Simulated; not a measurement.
```yaml
crystal:
  lattice:
    - [4.56387, 0.00000, 0.00000]
    - [-2.28193, 3.95242, 0.00000]
    - [0.00000, 0.00000, 7.04671]
  atoms:
    - { symbol: Pb, position: [0.00000, 0.00000, 0.00000] }
    - { symbol: I, position: [0.66667, 0.33333, 0.73325] }
    - { symbol: I, position: [0.33333, 0.66667, 0.26675] }
```

Space group P-3m1; a cell that goes back to a database of computed crystals (as listed there, or changed since), not necessarily the ambient phase; started from the database structure prototype, which need not be the ambient phase.

Level of theory: DFT, PBE, plane waves, PAW.

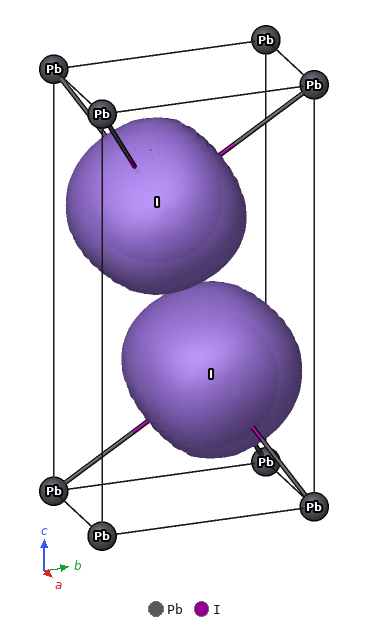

PbI₂. Isosurface of the electron localisation function at 0.7 (purple), seen slightly off an axis. Only the valence region is drawn (cores and ρ < 0.01 e/Å³ removed). Sticks mark near contacts.

Where are the electrons localised?

Answer. At this value the surface marks out two regions wrapped around I (the valence shell of each), counted in one cell of 3 atoms. Any copies at cell faces, edges or corners count once.

Values along some short contacts:
Pb–I (3.24 Å): the ELF is about 0.35 at the midpoint and 0.25 at its lowest between the atoms.

Does the calculation give a band gap?

Answer. It is gapped, with a Kohn–Sham gap of 2.2 eV on the k-point mesh (the band edges may lie off the mesh, which would make the gap smaller).

Run time: the PBE band structure behind this (3 atoms in its input) needed 4.3 s on 2 threads of AMD EPYC 7R13 (Zen 3), with a peak memory of 0.61 GiB. The command was `dft run input.yaml --threads 2 --pin off --max-ram 29491MiB --backend cpu --events-out ev --progress --plain --runs-dir out`. The host was shared, and the program was a development build.
